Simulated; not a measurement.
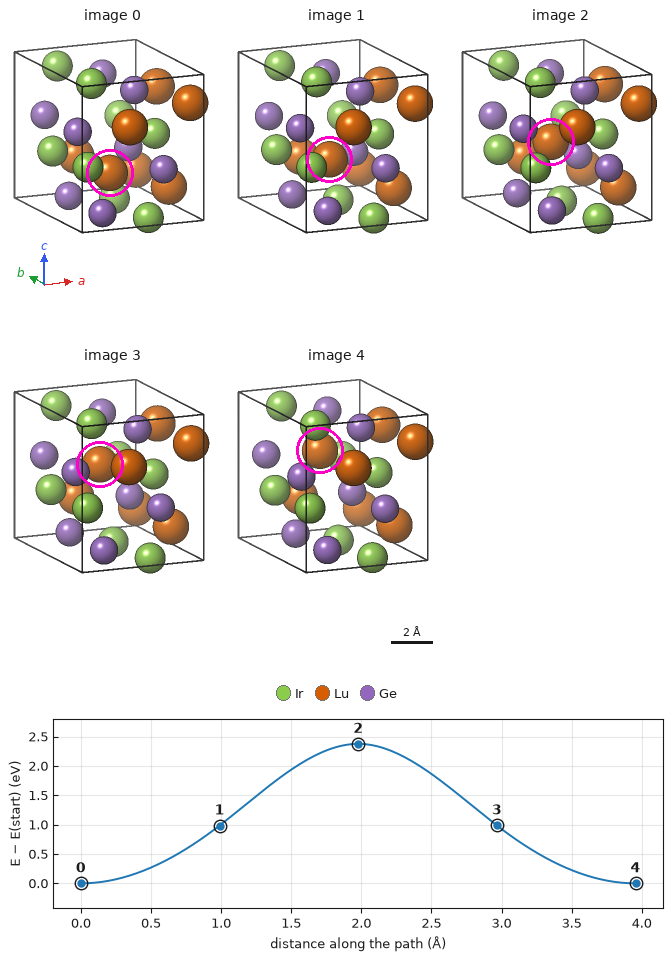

A search for the minimum-energy path of a defect cell of composition Lu7Ge8Ir8 with a Lu vacancy (23 atoms in the cell) by the nudged elastic band. Images are numbered from 0 (start) to 4 (end). A spheres-only model of the simulation cell (origin moved), seen slightly off an axis. The moving atom is ringed, with any periodic copies.

Computed with an electronic-structure code, DFT, PAW plane waves, PBEsol. Settings: plane-wave cutoff 420 eV; k-point mesh 2 × 2 × 2; Fermi-Dirac smearing 0.1 eV; 3 movable images; climbing image; force threshold 0.05 eV/Å; iteration limit 40.

Read off the barrier and say what moves.

Answer. It is a vacancy jump: a nearby atom moves into the empty site and leaves its own site empty. A Lu atom travels furthest, 3.42 Å from end to end, along [0 2 3], on a straight line. At the highest image its nearest neighbour (Ge) is 2.59 Å away, against 2.85 Å at the start, and the surrounding atoms stand up to 0.42 Å off the mean of their end positions. The barrier is about 2.38 eV in both directions, with image 2 at the top; the ends have the same energy. The band is converged.

Limits of the set-up: the k-point mesh is coarse for a cell with partly filled bands; the periodic images lie only 6.6 Å apart, so the values are limited by the cell's size.

Run time: the run behind this (23 atoms in its input) took 15 min of wall time on 4 threads of Arm Neoverse V1, with a peak memory of 3.7 GiB. Launch command: `dft run input.yaml --threads 4 --pin off --max-ram 8192MiB --backend cpu --events-out ev --progress --plain --runs-dir out`. The host was shared with other jobs. The program was a development build.
